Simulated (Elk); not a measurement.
Consider this structure.

```xyz
8
Lattice="7.0200 0.0000 0.0000 0.0000 7.0200 0.0000 0.0000 0.0000 7.0200" Properties=species:S:1:pos:R:3 pbc="T T T"
Cs    0.0000    0.0000    0.0000
Cl    3.5100    0.0000    0.0000
Cs    0.0000    3.5100    3.5100
Cl    3.5100    3.5100    3.5100
Cs    3.5100    0.0000    3.5100
Cl    0.0000    0.0000    3.5100
Cs    3.5100    3.5100    0.0000
Cl    0.0000    3.5100    0.0000
```

Describe what this structure looks like.

It has the composition CsCl. Space group Fm-3m (No. 225), lattice face-centred cubic. It belongs to the family called rock salt (NaCl type). In the cell are 4 Cs, 4 Cl, which makes 4 formula units. Around each Cs lie six Cl in an octahedral arrangement at 3.51 Å. Cl bonds to six Cs in an octahedral arrangement at 3.51 Å. The bonds build a three-dimensional framework.

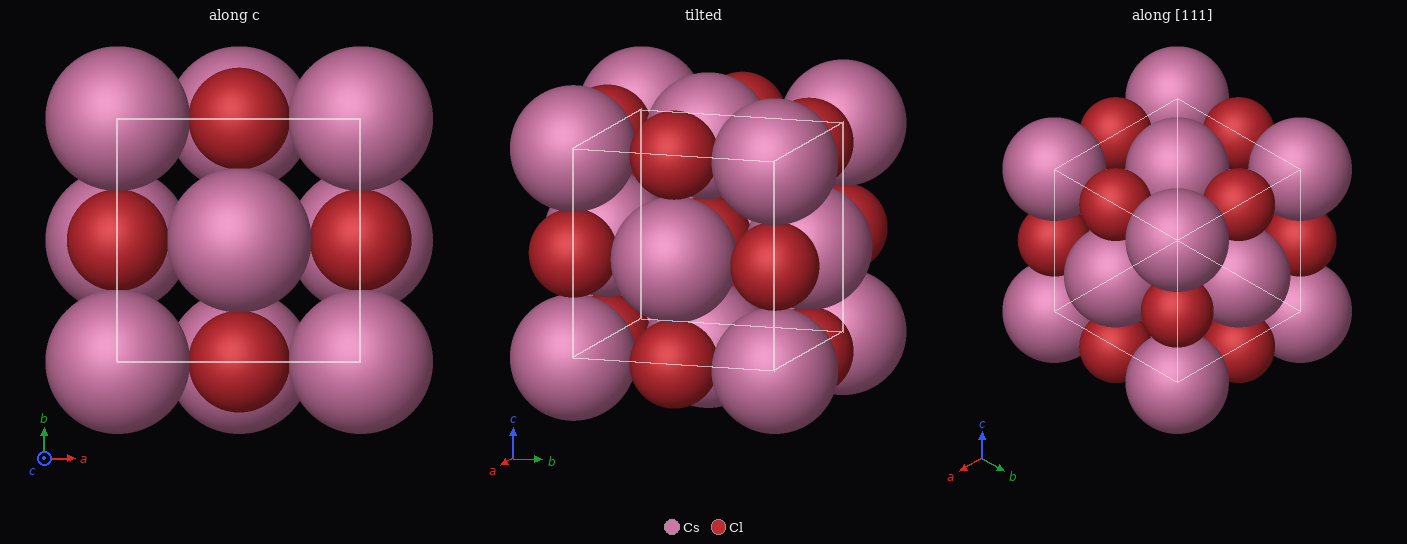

Drawn in the space-filling manner and seen along the c axis, slightly off an axis and along [111]. The conventional unit cell is outlined; an atom on or near a face, edge or corner is repeated at each equivalent position. Colours: caesium pink, chlorine red.

Origin of the cell: a structure as deposited in the Crystallography Open Database. Earlier steps of the study may have refined or changed the cell and positions. A calculation with Elk used it as input.

Time and hardware: the Elk run behind this (2 atoms in its input) took 26 s (wall time) on one thread (processor not recorded). Command: `OMP_NUM_THREADS=1 elk`.
